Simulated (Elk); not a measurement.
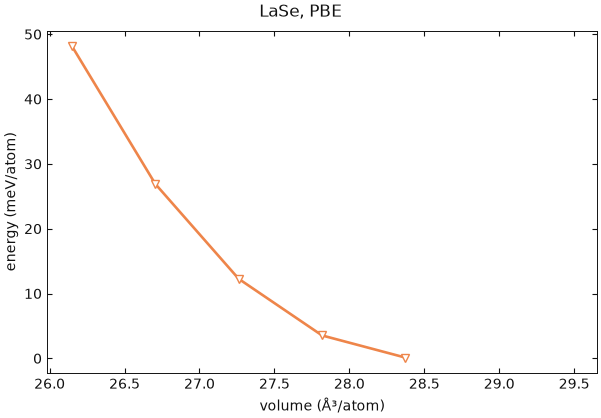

Plotted: energy against volume for LaSe, space group Fm-3m (No. 225).

Starting cell:
```
CELL_PARAMETERS angstrom
0.00000 3.03000 3.03000
3.03000 0.00000 3.03000
3.03000 3.03000 0.00000
ATOMIC_POSITIONS crystal
La 0.00000 0.00000 0.00000
Se 0.50000 0.50000 0.50000
```

Method: all-electron LAPW DFT, no spin polarisation; energies at scaled volumes of the given cell, shape and fractions fixed, counted from the fit's minimum, third-order Birch-Murnaghan fit (Elk 11.2.3 (patched build)). Level: PBE.

- k mesh: 8×8×8
- occupations: Fermi–Dirac
- smearing width: 0.05 eV
- potentials: APW+lo converged
- program settings: rgkmax 10

The points at volume 28.93 Å³/atom and 29.49 Å³/atom are left out of the plot. What values does the calculation give there?

| volume (Å³/atom) | energy (meV/atom) |
| --- | --- |
| 28.93 | 1.41 |
| 29.49 | 7.03 |

Cost: a run of the PBE single point behind this (2 atoms in its input) took 3 min (wall time) on 4 threads of Intel Xeon Platinum 8375C (Ice Lake). Command: `OMP_NUM_THREADS=4 elk`. The host was shared with other jobs.
